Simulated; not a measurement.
**KBiS2: densities and their changes**

Space group R-3m.

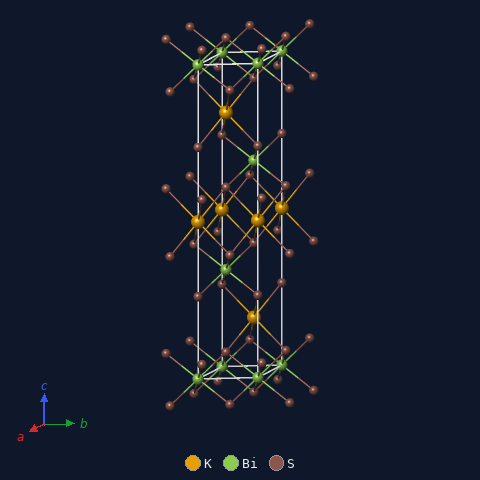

The conventional cell.

Input

```
crystal:
  lattice:
    - [2.064401, 1.1918824731, 7.36347]
    - [-2.064401, 1.1918824731, 7.36347]
    - [0.0, -2.3837649461, 7.36347]
  atoms:
    - { symbol: K, position: [0.5, 0.5, 0.5] }
    - { symbol: Bi, position: [0.0, 0.0, 0.0] }
    - { symbol: S, position: [0.7377266667, 0.7377266667, 0.7377266667] }
    - { symbol: S, position: [0.2622733333, 0.2622733333, 0.2622733333] }
basis:
  ecutwfc: 420
  fft_grid_basis: typed
kpoints:
  mp_grid: { grid: [9, 9, 9] }
hamiltonian:
  xc: pbe
scf:
  occupations: { method: gaussian, width: 0.05 }
output:
  forces: true
  stress: true
  eigenvalues: true
  bader: true
  write_density: true
  volumetric_format: npy
  elf: true
```

Launched as:

```sh
dft run input.yaml --threads 1 --pin off --max-ram 2560MiB --backend cpu --events-out ev --progress --plain --runs-dir out
```

The picture shows the conventional cell (a = 4.13 Å, b = 4.13 Å, c = 22.09 Å, α = 90.00°, β = 90.00°, γ = 120.00°).

These are results of an electronic-structure code, DFT PBE, scalar-relativistic, plane waves, PAW, not measurements.

Core electrons are frozen (PAW), so the maps are meaningful between the atoms, not at the nuclei.

Part 1: Bonding charge

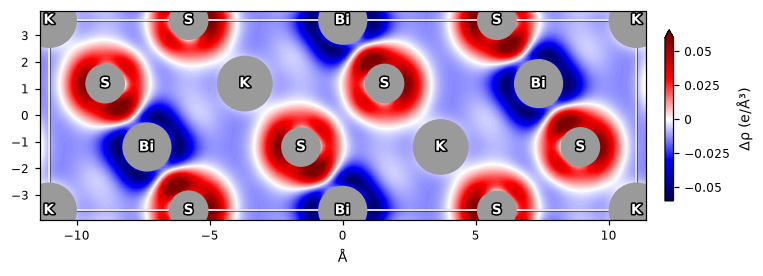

Deformation density (self-consistent density less superposed neutral spherical atoms): a map on the (110) plane of the conventional cell, with grey discs over the atomic cores. Cores are masked to 1.0 Å (K), 0.9 Å (Bi) and 0.7 Å (S).

**Describe the bonding charge.**

Bi–S (2.85 Å): Δρ is +0.03 e/Å³ at the midpoint. K–S (3.18 Å): Δρ is +0.010 e/Å³ at the midpoint, so little or no bond charge builds up halfway. Over the whole cell, outside the masked cores, the largest gain, 0.07 e/Å³, lies 1.0 Å from a sulfur nucleus, and the largest loss, 0.06 e/Å³, lies 1.1 Å from a bismuth nucleus. The rearranged charge, half the integral of |Δρ|, is about 0.22 e an atom. Bader charges: K +0.79, Bi +1.31 and S −1.05 e.

Part 2: Doping

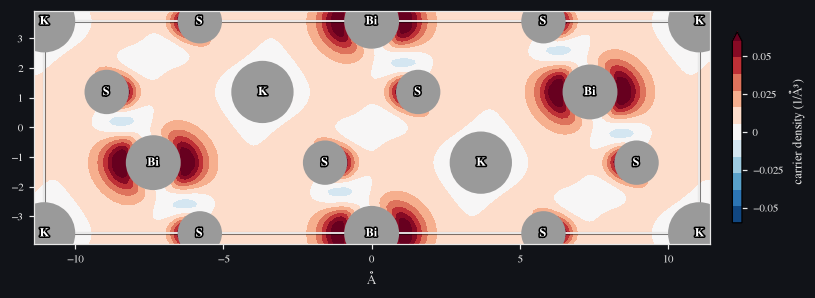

*Where the extra electron sits when 0.25 electron is added to the 4-atom cell of the calculation (uniform compensating background, atoms fixed); the change of density for each carrier, counted positive where the carrier is: a map on the (110) plane of the conventional cell, with grey discs over the atomic cores. Cores are masked to 1.0 Å (K), 0.9 Å (Bi) and 0.7 Å (S).*

**On which atoms does the carrier sit?**

Summed over atomic cells sized by the Bader volumes, the added electron divides as S about 55 %, Bi about 30 % and K about 15 %; the most favoured element is Bi, which fills 20 % of the volume. Over the whole cell, outside the cores, it is densest 1.1 Å from a bismuth nucleus. The counter-flow of charge adds up to under 0.1 e for each carrier. These are shares of the net change, screening included; the states that take the carrier can be more concentrated. This is very heavy doping, far beyond the dilute limit.

Part 3: Moving an atom

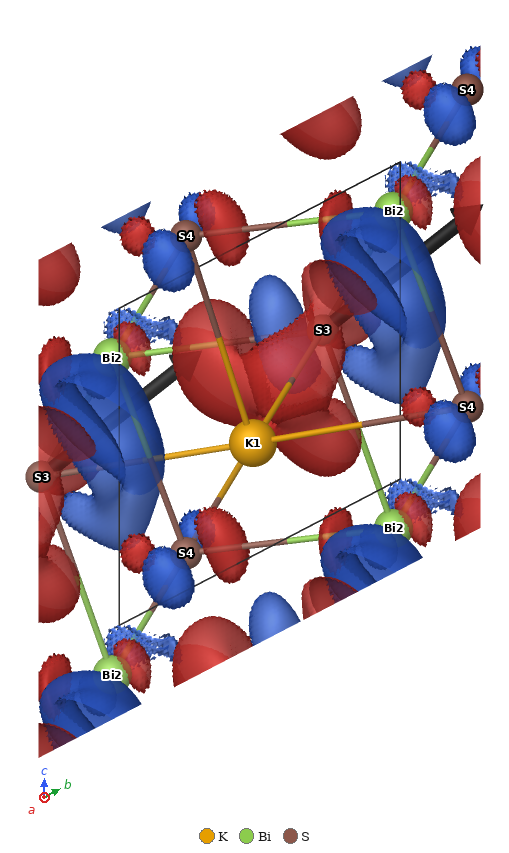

S3 was moved by 0.05 Å roughly along [−2 2 1] in the axes of the cell drawn (arrow, not to scale). Change of the density less the rigid motion of the neutral atom's own density: blue surfaces at +0.002 and red ones at −0.002 e/Å³, in the cell of the calculation (origin moved) seen along the a axis.

**How do the electrons respond beyond following the atom?**

About 0.04 e is rearranged in the cell. Outside the cores the largest gain lies at the edge of the masked core of S, and the largest loss, 0.007 e/Å³, lies 1.3 Å from a sulfur nucleus and 1.6 Å from a bismuth one.

**What restoring force does the calculation give for this move?**

The force on it changes by 0.18 eV/Å along the move, against it: a stiffness of about 3.7 eV/Å² for this sublattice shift.

Run times: 33 s (base cell), 31 s (electron) and 96 s (moved atom), on 1 thread of Arm Neoverse V1, on a shared host.
